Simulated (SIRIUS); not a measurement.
# SiRu (Pm-3m) in SIRIUS: equation of state

How stiff is SiRu in PBEsol, and what volume does it want? The cell is scaled to several volumes.

Everything below comes from runs of SIRIUS 7.12.0. Logs are shortened: lines on timing, memory, paths and dates and some standing lists are left out, and cuts for length are marked. The log counts tension as positive stress, the text compression.

## Step 1: Starting point

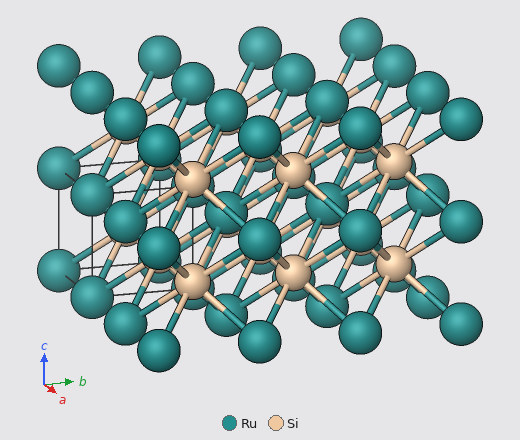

The structure, seen slightly off an axis (ruthenium teal, silicon light orange).

The cell comes from a database or a generator and needn't be the stable form of this composition.

## Step 2: Single point, PBEsol, 11.66 Å³/atom (volume scaled by 0.94)

Contents of sirius.json:

```json
{
  "control": {
    "processing_unit": "cpu",
    "verbosity": 2,
    "num_bands_to_print": 17,
    "print_forces": true,
    "print_stress": true
  },
  "parameters": {
    "electronic_structure_method": "pseudopotential",
    "xc_functionals": ["XC_GGA_X_PBE_SOL", "XC_GGA_C_PBE_SOL"],
    "gk_cutoff": 9.2,
    "pw_cutoff": 18.4,
    "ngridk": [9, 9, 9],
    "shiftk": [0, 0, 0],
    "smearing": "fermi_dirac",
    "smearing_width": 0.0018374661,
    "num_bands": 17,
    "num_mag_dims": 0,
    "num_dft_iter": 100,
    "energy_tol": 1e-08,
    "density_tol": 1e-06
  },
  "iterative_solver": {
    "type": "davidson",
    "min_tolerance": 1e-10
  },
  "mixer": {
    "type": "anderson",
    "beta": 0.7,
    "max_history": 8
  },
  "settings": {
    "tol_ne": 1e-10,
    "pseudo_grid_cutoff": 6.5
  },
  "unit_cell": {
    "lattice_vectors": [
      [5.398181500344, 0.0, 0.0],
      [0.0, 5.398181500344, 0.0],
      [0.0, 0.0, 5.398181500344]
    ],
    "atom_coordinate_units": "lattice",
    "atom_types": ["Ru", "Si"],
    "atom_files": {
      "Si": "Si.json",
      "Ru": "Ru.json"
    },
    "atoms": {
      "Ru": [
        [0.0, 0.0, 0.0]
      ],
      "Si": [
        [0.5, 0.5, 0.5]
      ]
    }
  }
}
```

Potentials or basis: PseudoDojo 0.4.1 PBEsol standard (scalar relativistic).

On the command line:

```
upf_to_json Si.upf
upf_to_json Ru.upf
OMP_NUM_THREADS=1 sirius.scf --input=sirius.json --output=out.json --task=0
```

Standard output:

```text
[info] SIRIUS version : 7.12.0
[info] number of MPI ranks           : 1
[info] MPI grid                      : 1 1
[info] maximum number of OMP threads : 1
[fft] FFT context for density and potential
[fft] =====================================
[fft]   comm size                             : 1
[fft]   plane wave cutoff                     : 18.4
[fft]   grid size                             : 36 36 36   total : 46656
[fft]   grid limits                           : -17 18   -17 18   -17 18
[fft]   number of G-vectors within the cutoff : 8260
[fft]   local number of G-vectors             : 8260
[fft]   number of G-shells                    : 475
[fft] FFT context for coarse grid
[fft] =====================================
[fft]   comm size                             : 1
[fft]   plane wave cutoff                     : 18.4
[fft]   grid size                             : 36 36 36   total : 46656
[fft]   grid limits                           : -17 18   -17 18   -17 18
[fft]   number of G-vectors within the cutoff : 8260
[fft]   local number of G-vectors             : 8260
[fft]   number of G-shells                    : 475
[unit cell] lattice vectors
[unit cell]   a1 :       5.3981815003      0.0000000000      0.0000000000
[unit cell]   a2 :       0.0000000000      5.3981815003      0.0000000000
[unit cell]   a3 :       0.0000000000      0.0000000000      5.3981815003
[unit cell] reciprocal lattice vectors
[unit cell]   b1 :       1.1639448038      0.0000000000      0.0000000000
[unit cell]   b2 :       0.0000000000      1.1639448038      0.0000000000
[unit cell]   b3 :       0.0000000000      0.0000000000      1.1639448038
[unit cell] unit cell volume :       157.30497122 [a.u.^3]
[unit cell] 1/sqrt(omega)    :         0.07973129
[unit cell] MT volume        :         0.00000000 ( 0.00%)
[unit cell] IT volume        :       157.30497122 (100.00%)
[unit cell] number of atom types : 2
[unit cell] type id : 0 symbol : Ru mt_radius :  15.830000 num_atoms : 1
[unit cell] type id : 1 symbol : Si mt_radius :  15.090000 num_atoms : 1
[unit cell] total number of atoms : 2
[unit cell] number of symmetry classes : 2
[unit cell] number of PAW atoms : 0
[unit cell] atom id  type id  class id             position                      vector_field
[unit cell] ------------------------------------------------------------------------------------------
[unit cell]      0        0        0      0.00000   0.00000   0.00000      0.00000   0.00000   0.00000
[unit cell]      1        1        1      0.50000   0.50000   0.50000      0.00000   0.00000   0.00000
[unit cell] atom id         position (Cartesian, a.u.)
[unit cell] ---------------------------------------------
[unit cell]      0       0.000000    0.000000    0.000000
[unit cell]      1       2.699091    2.699091    2.699091
[unit cell] class id : 0 atom id : 0
[unit cell] class id : 1 atom id : 1
[unit cell] minimum bond length:     4.674962
[unit cell] total number of pseudo wave-functions: 14
[sym] space group number   : 221
[sym] international symbol : Pm-3m
[sym] Hall symbol          : -P 4 2 3
[sym] space group transformation matrix :
[sym]   1.0000  0.0000  0.0000
[sym]   0.0000  1.0000  0.0000
[sym]   0.0000  0.0000  1.0000
[sym] space group origin shift :
[sym]   0.0000  0.0000  0.0000
[sym] number of space group operations  : 48
[sym] number of magnetic group operations : 48
[sym] metric tensor error: 0.0000e+00
[sym] rotation matrix error: 3.3307e-16
[sym] symmetry operations
[... list of symmetry operations ...]
[atom type] label          : Ru
[atom type] --------------------------------------------------------------------------------
[atom type] symbol         : Ru
[atom type] name           :
[atom type] zn             : 16
[atom type] mass           : 0
[atom type] mt_radius      : 15.83
[atom type] num_mt_points  : 1584
[atom type] grid_origin    : 0
[... 189 lines left out ...]
[find] Free energy (E-TS)             :    -105.30361524 (Ha),    -210.60723047 (Ry)
[find] band gap (eV)                  :       0.00000000
[find] Efermi                         :       0.78821211
[find] iteration : 2, RMS (target) : 5.2575e-02 (1.0000e-06) , energy difference (target) : -5.5515e-02 (1.0000e-08)
[find] | SCF iteration   3 out of 100|
[diagonalize] iterative solver tolerance (occupied, empty): 0.00125 0.00125
[diagonalize] average number of iterations: 1.05714
[find] Total energy                   :    -105.30533280 (Ha),    -210.61066561 (Ry)
[find] Free energy (E-TS)             :    -105.30547609 (Ha),    -210.61095217 (Ry)
[find] band gap (eV)                  :       0.00000000
[find] Efermi                         :       0.77958571
[find] iteration : 3, RMS (target) : 5.3407e-03 (1.0000e-06) , energy difference (target) : -1.8104e-03 (1.0000e-08)
[find] | SCF iteration   4 out of 100|
[diagonalize] iterative solver tolerance (occupied, empty): 0.000534066 0.000534066
[diagonalize] average number of iterations: 1.42857
[find] Total energy                   :    -105.30537001 (Ha),    -210.61074002 (Ry)
[... 44 lines left out ...]
[find] | SCF iteration  10 out of 100|
[diagonalize] iterative solver tolerance (occupied, empty): 9.51629e-07 9.51629e-07
[diagonalize] average number of iterations: 1.54286
[find] Total energy                   :    -105.30537551 (Ha),    -210.61075102 (Ry)
[find] Free energy (E-TS)             :    -105.30551558 (Ha),    -210.61103116 (Ry)
[find] band gap (eV)                  :       0.00000000
[find] Efermi                         :       0.77975598
[find] iteration : 10, RMS (target) : 3.7060e-06 (1.0000e-06) , energy difference (target) : 7.7792e-09 (1.0000e-08)
[find] bands are converged : true
[find] iterative solver converged : false
[find] +------------------------------+
[find] | SCF iteration  11 out of 100|
[find] +------------------------------+
[diagonalize] iterative solver tolerance (occupied, empty): 3.70596e-07 3.70596e-07
[diagonalize] average number of iterations: 2.05714
[diagonalize] Lowest band energies
[diagonalize] ik:    0   -1.905330   -0.801016   -0.801016   -0.801016    0.271141    0.567647    0.567647    0.740402    0.740402    0.740402    0.878882    0.878882    0.878882    1.130932    1.130932    1.238817    1.507108
[... 2 lines left out ...]
[diagonalize] ik:    3   -1.904495   -0.810933   -0.800124   -0.800124    0.349887    0.525847    0.595898    0.660111    0.660111    0.750760    0.804161    1.003862    1.021493    1.021493    1.184802    1.249224    1.249224
[diagonalize] ik:    4   -1.904250   -0.813777   -0.799861   -0.799861    0.401931    0.470634    0.605949    0.644970    0.644970    0.753965    0.821009    0.972981    1.091168    1.091168    1.166911    1.166911    1.182050
[diagonalize] ...
[diagonalize] ik:   30   -1.902767   -0.811324   -0.811285   -0.803750    0.434861    0.539488    0.544254    0.653717    0.751492    0.753815    0.808058    0.821942    0.958511    1.025036    1.156989    1.167840    1.381949
[diagonalize] ik:   31   -1.902880   -0.808692   -0.808364   -0.808364    0.433993    0.536348    0.536348    0.698761    0.707376    0.707376    0.811622    0.922275    0.922275    1.084642    1.119475    1.119475    1.431388
[diagonalize] ik:   32   -1.902644   -0.811128   -0.808225   -0.808027    0.448972    0.522754    0.524588    0.711486    0.712672    0.771079    0.777305    0.860758    0.979855    1.048917    1.076379    1.132768    1.403823
[diagonalize] ik:   33   -1.902410   -0.810775   -0.810740   -0.807790    0.460910    0.512925    0.514839    0.717863    0.736236    0.776688    0.797955    0.856796    0.945938    1.031864    1.093108    1.096675    1.337264
[diagonalize] ik:   34   -1.902177   -0.810429   -0.810383   -0.810383    0.483303    0.499259    0.499259    0.688437    0.784701    0.784701    0.837019    0.897928    0.897928    1.041680    1.041680    1.057485    1.271267
[find] Charges and magnetic moments
[find] --------------------------------------------------------------------------------
[find] total charge          : 20.000000
[find] Energy
[find] --------------------------------------------------------------------------------
[find] valence_eval_sum               :      -1.50569675
[find] <rho|V^{XC}>                   :     -15.91840199
[find] <rho|E^{XC}>                   :     -18.73620592
[find] <mag|B^{XC}>                   :       0.00000000
[find] <rho|V^{H}>                    :      39.98462031
[find] one-electron contribution      :     -25.57191507 (Ha),     -51.14383013 (Ry)
[find] hartree contribution           :      19.99231015
[find] xc contribution                :     -18.73620592
[find] ewald contribution             :     -80.98956274
[find] PAW contribution               :       0.00000000
[find] smearing (-TS)                 :      -0.00014007
[find] SCF correction                 :      -0.00000194
[find] Total energy                   :    -105.30537551 (Ha),    -210.61075102 (Ry)
[find] Free energy (E-TS)             :    -105.30551558 (Ha),    -210.61103116 (Ry)
[find] band gap (eV)                  :       0.00000000
[find] Efermi                         :       0.77975630
[find] iteration : 11, RMS (target) : 8.0641e-07 (1.0000e-06) , energy difference (target) : -1.7139e-09 (1.0000e-08)
[find] bands are converged : true
[find] iterative solver converged : false
[find] converged after 12 SCF iterations!
[find] Charges and magnetic moments
[find] --------------------------------------------------------------------------------
[find] total charge          : 20.000000
[find] Energy
[find] --------------------------------------------------------------------------------
[find] valence_eval_sum               :      -1.50569675
[find] <rho|V^{XC}>                   :     -15.91840199
[find] <rho|E^{XC}>                   :     -18.73620592
[find] <mag|B^{XC}>                   :       0.00000000
[find] <rho|V^{H}>                    :      39.98462031
[find] one-electron contribution      :     -25.57191507 (Ha),     -51.14383013 (Ry)
[find] hartree contribution           :      19.99231015
[find] xc contribution                :     -18.73620592
[find] ewald contribution             :     -80.98956274
[find] PAW contribution               :       0.00000000
[find] smearing (-TS)                 :      -0.00014007
[find] SCF correction                 :      -0.00000194
[find] Total energy                   :    -105.30537551 (Ha),    -210.61075102 (Ry)
[find] Free energy (E-TS)             :    -105.30551558 (Ha),    -210.61103116 (Ry)
[find] band gap (eV)                  :       0.00000000
[find] Efermi                         :       0.77975630
[ground_state] === stress tensor components [kbar] ===
[ground_state] === stress_kin ===
[ground_state] -43197.930434    0.000000    0.000000
[ground_state]     0.000000-43197.930434    0.000000
[ground_state]     0.000000    0.000000-43197.930434
[ground_state] === stress_har ===
[ground_state] -12463.984035    0.000000   -0.000000
[ground_state]     0.000000-12463.984035    0.000000
[ground_state]    -0.000000    0.000000-12463.984035
[ground_state] === stress_ewald ===
[ground_state] 50492.044650    0.000000    0.000000
[ground_state]     0.00000050492.044650    0.000000
[ground_state]     0.000000    0.00000050492.044650
[ground_state] === stress_vloc ===
[ground_state] 17053.202051    0.000000    0.000000
[ground_state]     0.00000017053.202051    0.000000
[ground_state]     0.000000    0.00000017053.202051
[ground_state] === stress_xc ===
[ground_state] -5188.815699    0.000000   -0.000000
[ground_state]     0.000000-5188.815699    0.000000
[ground_state]    -0.000000    0.000000-5188.815699
[ground_state] === stress_core ===
[ground_state] 14176.285429    0.000000    0.000000
[ground_state]     0.00000014176.285429    0.000000
[ground_state]     0.000000    0.00000014176.285429
[ground_state] === stress_nonloc ===
[ground_state] -21050.948182    0.000000    0.000000
[ground_state]     0.000000-21050.948182   -0.000000
[ground_state]     0.000000   -0.000000-21050.948182
[ground_state] === stress_us_nl ===
[ground_state] -21050.948182    0.000000    0.000000
[ground_state]     0.000000-21050.948182   -0.000000
[ground_state]     0.000000   -0.000000-21050.948182
[ground_state] === stress_total ===
[ground_state]  -180.146220    0.000000    0.000000
[ground_state]     0.000000 -180.146220    0.000000
[ground_state]     0.000000    0.000000 -180.146220
[ground_state] ==== total Forces in Ha/bohr =====
[ground_state] atom:    0, force:       0.0000000      0.0000000      0.0000000
[ground_state] atom:    1, force:       0.0000000      0.0000000      0.0000000
[ground_state] ==== ultrasoft contribution from Qij =====
[ground_state] atom:    0, force:       0.0000000      0.0000000      0.0000000
[ground_state] atom:    1, force:       0.0000000      0.0000000      0.0000000
[ground_state] ==== non-local contribution from Beta-projector =====
[ground_state] atom:    0, force:       0.0000000      0.0000000      0.0000000
[ground_state] atom:    1, force:       0.0000000      0.0000000      0.0000000
[ground_state] ==== contribution from local potential =====
[ground_state] atom:    0, force:       0.0000000      0.0000000      0.0000000
[ground_state] atom:    1, force:       0.0000000      0.0000000      0.0000000
[ground_state] ==== contribution from core density =====
[ground_state] atom:    0, force:       0.0000000      0.0000000      0.0000000
[ground_state] atom:    1, force:       0.0000000      0.0000000      0.0000000
[ground_state] ==== Ewald forces from ions =====
[ground_state] atom:    0, force:       0.0000000      0.0000000      0.0000000
[ground_state] atom:    1, force:       0.0000000      0.0000000      0.0000000
[~DFT_ground_state] local op. applied: 15508
[~DFT_ground_state] evp. work count: 3849.52
[~DFT_ground_state] number of iterative solver steps: 759
```

Run time: 30 s. Hardware: 1 thread of Intel Xeon Platinum 8259CL at 2.50GHz (Skylake/Cascade Lake), shared host; peak memory 0.22 GiB.

What came out:

| Quantity | Value |
| --- | --- |
| Free energy | -2865.5091 eV |
| Pressure | 18.0 GPa |
| Band gap on the k mesh | none (metal or under the smearing width) |

## Step 3: Single point, PBEsol, 11.90 Å³/atom (volume scaled by 0.96)

Changes to sirius.json since step 2:

```diff
@@ -38,5 +38,5 @@
     "lattice_vectors": [
-      [5.398181500344, 0.0, 0.0],
-      [0.0, 5.398181500344, 0.0],
-      [0.0, 0.0, 5.398181500344]
+      [5.436198115545, 0.0, 0.0],
+      [0.0, 5.436198115545, 0.0],
+      [0.0, 0.0, 5.436198115545]
     ],
```

Potentials or basis: PseudoDojo 0.4.1 PBEsol standard (scalar relativistic).

On the command line:

```
upf_to_json Si.upf
upf_to_json Ru.upf
OMP_NUM_THREADS=1 sirius.scf --input=sirius.json --output=out.json --task=0
```

Wall time 30 s (1 thread of Intel Xeon Platinum 8259CL at 2.50GHz (Skylake/Cascade Lake), shared host); peak memory 0.23 GiB.

It converged, with:

```yaml
Free_energy: -2865.5537 eV
Pressure: 10.9 GPa
Band_gap_on_the_k_mesh: none (metal or under the smearing width)
```

## Step 4: Single point, PBEsol, 12.15 Å³/atom (volume scaled by 0.98)

Changes to sirius.json since step 3:

```diff
@@ -38,5 +38,5 @@
     "lattice_vectors": [
-      [5.436198115545, 0.0, 0.0],
-      [0.0, 5.436198115545, 0.0],
-      [0.0, 0.0, 5.436198115545]
+      [5.47369032173, 0.0, 0.0],
+      [0.0, 5.47369032173, 0.0],
+      [0.0, 0.0, 5.47369032173]
     ],
```

On the command line:

```
upf_to_json Si.upf
upf_to_json Ru.upf
OMP_NUM_THREADS=1 sirius.scf --input=sirius.json --output=out.json --task=0
```

Wall time 29 s (1 thread of Intel Xeon Platinum 8259CL at 2.50GHz (Skylake/Cascade Lake), shared host); peak memory 0.24 GiB.

It converged, with:

| Item | Value |
| --- | --- |
| Free energy | -2865.5775 eV |
| Pressure | 4.5 GPa |
| Band gap on the k mesh | none (metal or under the smearing width) |

## Step 5: Single point, PBEsol, 12.65 Å³/atom (volume scaled by 1.02)

Changes to sirius.json since step 4:

```diff
@@ -38,5 +38,5 @@
     "lattice_vectors": [
-      [5.47369032173, 0.0, 0.0],
-      [0.0, 5.47369032173, 0.0],
-      [0.0, 0.0, 5.47369032173]
+      [5.547171443364, 0.0, 0.0],
+      [0.0, 5.547171443364, 0.0],
+      [0.0, 0.0, 5.547171443364]
     ],
```

On the command line:

```
upf_to_json Si.upf
upf_to_json Ru.upf
OMP_NUM_THREADS=1 sirius.scf --input=sirius.json --output=out.json --task=0
```

Run time: 35 s. Hardware: 1 thread of Intel Xeon Platinum 8259CL at 2.50GHz (Skylake/Cascade Lake), shared host; peak memory 0.24 GiB.

The run converged. Its results:

* Free energy: -2865.5705 eV
* Pressure: -6.5 GPa
* Band gap on the k mesh: none (metal or under the smearing width)

## Step 6: Single point, PBEsol, 12.89 Å³/atom (volume scaled by 1.04)

Changes to sirius.json since step 5:

```diff
@@ -38,5 +38,5 @@
     "lattice_vectors": [
-      [5.547171443364, 0.0, 0.0],
-      [0.0, 5.547171443364, 0.0],
-      [0.0, 0.0, 5.547171443364]
+      [5.583193046349, 0.0, 0.0],
+      [0.0, 5.583193046349, 0.0],
+      [0.0, 0.0, 5.583193046349]
     ],
```

Potentials or basis: PseudoDojo 0.4.1 PBEsol standard (scalar relativistic).

On the command line:

```
upf_to_json Si.upf
upf_to_json Ru.upf
OMP_NUM_THREADS=1 sirius.scf --input=sirius.json --output=out.json --task=0
```

Wall time 36 s (1 thread of Intel Xeon Platinum 8259CL at 2.50GHz (Skylake/Cascade Lake), shared host); peak memory 0.24 GiB.

The run converged. Its results:

```yaml
Free_energy: -2865.5432 eV
Pressure: -11.1 GPa
Band_gap_on_the_k_mesh: none (metal or under the smearing width)
```

## Step 7: Single point, PBEsol, 13.14 Å³/atom (volume scaled by 1.06)

Changes to sirius.json since step 6:

```diff
@@ -38,5 +38,5 @@
     "lattice_vectors": [
-      [5.583193046349, 0.0, 0.0],
-      [0.0, 5.583193046349, 0.0],
-      [0.0, 0.0, 5.583193046349]
+      [5.618755744274, 0.0, 0.0],
+      [0.0, 5.618755744274, 0.0],
+      [0.0, 0.0, 5.618755744274]
     ],
```

On the command line:

```
upf_to_json Si.upf
upf_to_json Ru.upf
OMP_NUM_THREADS=1 sirius.scf --input=sirius.json --output=out.json --task=0
```

Wall time 32 s (1 thread of Intel Xeon Platinum 8259CL at 2.50GHz (Skylake/Cascade Lake), shared host); peak memory 0.23 GiB.

Results (log left out):

```
Free energy            : -2865.5024 eV
Pressure               : -15.2 GPa
Band gap on the k mesh : none (metal or under the smearing width)
```

## Step 8: Equation of state, PBEsol

This step only gathers the single runs of the series.

What came out:

```yaml
Equilibrium_volume: 12.34 Å³/atom
Bulk_modulus: 278 GPa
Pressure_derivative_of_the_bulk_modulus: 4.3
```

Energy against volume, from the lowest point:
```
volume (Å³/atom)  energy (meV/atom)
          11.655              36.71
          11.903              14.37
          12.151               2.47
          12.399               0.00
          12.647               6.01
          12.895              19.62
          13.143              40.03
```

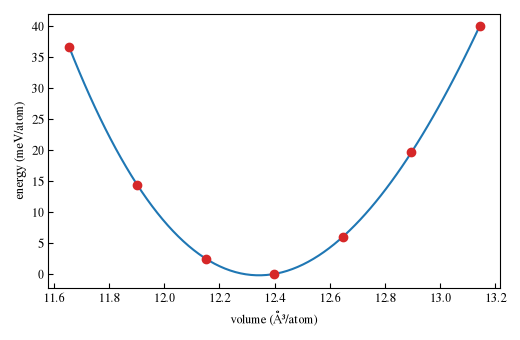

E(V) and its fit.
